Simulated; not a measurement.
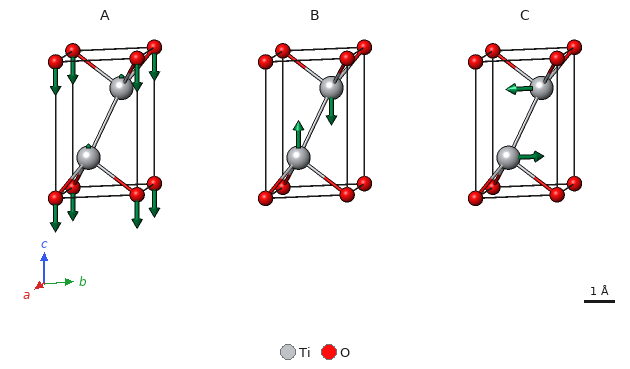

Modes of crystalline Ti2O, space group P-3m1 (No. 164), at the zone centre (one member of each degenerate set). The green arrows give the relative displacements of the atoms. The picture is a ball-and-stick view of the cell of the calculation, seen slightly off an axis.

Computed with DFT PBEsol, scalar-relativistic, plane waves, PAW.

The frequencies depend somewhat on the k-mesh and the smearing.

**Give the symmetry species and the selection rules of each.**

A is A₂u, infrared-active by symmetry (504 cm⁻¹). B is A₁g, Raman-active by symmetry (298 cm⁻¹). C is E_g, Raman-active by symmetry (159 cm⁻¹). The crystal has a centre of inversion, so no mode is both. In a metal the free carriers screen the infrared response.

Timing: a run of the PBEsol phonon calculation behind this needed 5.6 min of wall time on one thread of AMD EPYC 7R43 (Zen 3), with a peak memory of 2.2 GiB. The host was shared with other jobs. The program was a development build.
